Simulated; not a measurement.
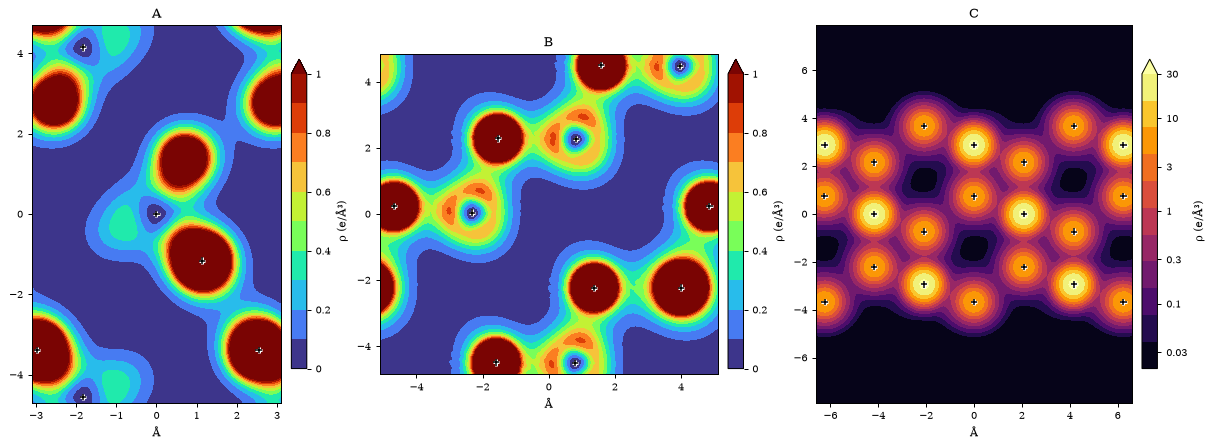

The valence pseudo-density of 3 systems, each on a plane through atoms (crosses mark nuclei in the plane).

The calculation used DFT PBE, scalar-relativistic, plane waves, PAW.

System 1: SiO₂, the (110) plane of the conventional cell. Space group P3₁21; a structure from a database of computed crystals, not necessarily the ambient phase.

```yaml
crystal:
  lattice:
    - [5.02004, 0.00000, 0.00000]
    - [-2.51002, 4.34748, 0.00000]
    - [0.00000, 0.00000, 5.50947]
  atoms:
    - { symbol: Si, position: [0.52347, 0.52347, 0.00000] }
    - { symbol: Si, position: [0.00000, 0.47653, 0.66667] }
    - { symbol: Si, position: [0.47653, 0.00000, 0.33333] }
    - { symbol: O, position: [0.25576, 0.41446, 0.79457] }
    - { symbol: O, position: [0.58554, 0.84130, 0.12791] }
    - { symbol: O, position: [0.15870, 0.74424, 0.46124] }
    - { symbol: O, position: [0.41446, 0.25576, 0.20543] }
    - { symbol: O, position: [0.74424, 0.15870, 0.53876] }
    - { symbol: O, position: [0.84130, 0.58554, 0.87209] }
```

System 2: HfO₂ (slab), the (110) plane of the calculation cell, a cut from vacuum to vacuum. Not relaxed (largest force component 0.9 eV/Å).

```cif
data_structure
_symmetry_space_group_name_H-M 'P 1'
_symmetry_Int_Tables_number 1
_cell_length_a 7.2091
_cell_length_b 7.2091
_cell_length_c 27.7053
_cell_angle_alpha 90.000
_cell_angle_beta 90.000
_cell_angle_gamma 120.000
_cell_volume 1246.97
loop_
_atom_site_label
_atom_site_type_symbol
_atom_site_fract_x
_atom_site_fract_y
_atom_site_fract_z
_atom_site_occupancy
O1 O 0.50000 0.50000 0.28875 1
O2 O 0.50000 0.00000 0.28875 1
O3 O 0.00000 0.50000 0.28875 1
O4 O 0.00000 0.00000 0.28875 1
Hf1 Hf 0.33333 0.16667 0.31531 1
Hf2 Hf 0.33333 0.66667 0.31531 1
Hf3 Hf 0.83333 0.16667 0.31531 1
Hf4 Hf 0.83333 0.66667 0.31531 1
O5 O 0.66667 0.33333 0.34187 1
O6 O 0.66667 0.83333 0.34187 1
O7 O 0.16667 0.33333 0.34187 1
O8 O 0.16667 0.83333 0.34187 1
O9 O 0.83333 0.66667 0.39498 1
O10 O 0.83333 0.16667 0.39498 1
O11 O 0.33333 0.66667 0.39498 1
O12 O 0.33333 0.16667 0.39498 1
Hf5 Hf 0.66664 0.33342 0.42110 1
Hf6 Hf 0.66653 0.83318 0.42117 1
Hf7 Hf 0.16678 0.33346 0.42113 1
Hf8 Hf 0.16667 0.83326 0.42121 1
O13 O 0.00069 0.50082 0.44801 1
O14 O 0.00013 0.99958 0.44783 1
O15 O 0.49984 0.50035 0.44822 1
O16 O 0.49926 0.99923 0.44797 1
O17 O 0.16639 0.83410 0.49942 1
O18 O 0.16494 0.33159 0.49906 1
O19 O 0.66817 0.83516 0.49917 1
O20 O 0.66699 0.33252 0.49883 1
Hf9 Hf 0.99938 0.49929 0.52564 1
Hf10 Hf 0.99985 0.00019 0.52541 1
Hf11 Hf 0.49988 0.49967 0.52588 1
Hf12 Hf 0.50063 0.00075 0.52559 1
O21 O 0.33352 0.66563 0.55388 1
O22 O 0.33492 0.16862 0.55413 1
O23 O 0.83170 0.66491 0.55413 1
O24 O 0.83295 0.16757 0.55451 1
```

System 3: Ga₁₆SbP₁₅ (cell charge +1, with a compensating background) (cell with a defect), the (011̄) plane of the calculation cell. Spin-polarised.

Q: Match each panel to its system.

A: Panel A is system 1, SiO₂: the plane holds Si and O. Si–O (1.63 Å): ρ is about 1.2 e/Å³ halfway. Panel B is system 3, Ga₁₆SbP₁₅: the plane holds Ga, Sb and P. Ga–P (2.35 Å): ρ at the midpoint is about 0.55 e/Å³. Panel C is system 2, HfO₂: the plane holds O and Hf. Hf–O (2.16 Å): the density is about 0.63 e/Å³ at the midpoint.

Wall time of the runs: PBE single point (36 atoms), 29 s on 4 threads of AMD EPYC 9R45 (Zen 5); PBE cell relaxation (9 atoms), 42 s on 2 threads of Arm Neoverse V2; PBE relaxation (32 atoms), 2 min on 4 threads of AMD EPYC 9R45 (Zen 5). Launch command of the longest: `dft run input.yaml --threads 4 --pin off --max-ram 10240MiB --backend cpu --events-out ev --progress --plain --runs-dir out`. Each time covers all that its run computed. The hosts were shared with other jobs. The program was a development build.
